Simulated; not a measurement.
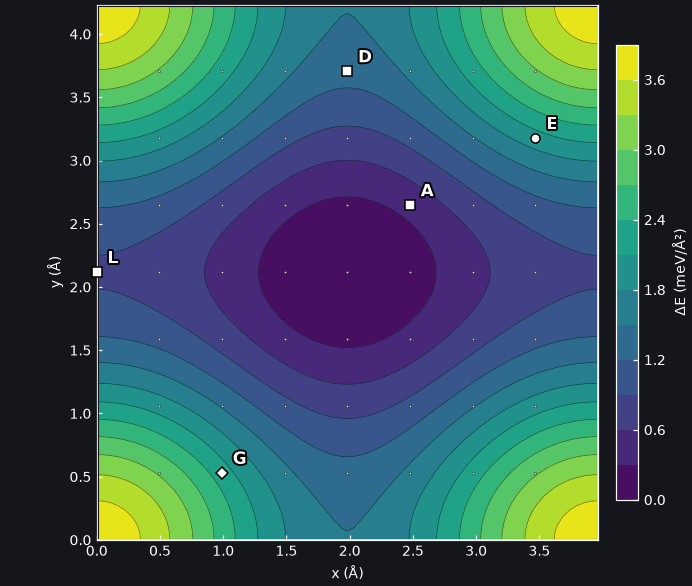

A bilayer of two GeSe sheets (8 atoms in the cell). The upper layer of a bilayer is slid over the lower one; relaxed at each slide: nothing; the origin of the map has Se6 above Se3; the distance between the facing planes is held at 3.71 Å. Places are given modulo a cell vector. The map is drawn in real space over the plane of the slide. Grid: 8 × 8 points; 25 points were computed and 39 follow by symmetry. All energies are given in meV/Å² relative to the lowest grid point. At a held distance the lowest stacking need not be the one that binds best once the distance relaxes. Computed with an electronic-structure code, DFT PBE+D3(BJ), scalar-relativistic, plane waves, PAW. Settings: cutoff 420 eV, k-mesh 7×6×1, gaussian smearing 0.05 eV, no spin polarisation.

Drawn: filled contours, dots at the grid points, the outline of one cell of the plane, lettered points. Between grid points the surface is interpolated.

### Is G the lowest point of the computed grid?

No. G lies 2.24 meV/Å² above the lowest grid point, which is at (4/8, 4/8) of the cell vectors.

### What kind of point is each of A, E, G, L: minimum, saddle, maximum or slope?

A: on a slope; E: on a slope; G: on a slope; L: saddle point. (In these two coordinates alone; a stationary point may lie a little off the grid point.)

PAW datasets: the set soft_1.

The run behind this (8 atoms in its input) took 14 min of wall time on 2 threads of Arm Neoverse V2. The command was `dft run input.yaml --threads 2 --pin off --max-ram 6144MiB --backend cpu --events-out ev --progress --plain --runs-dir out`. The host was shared, and the program was a development build.
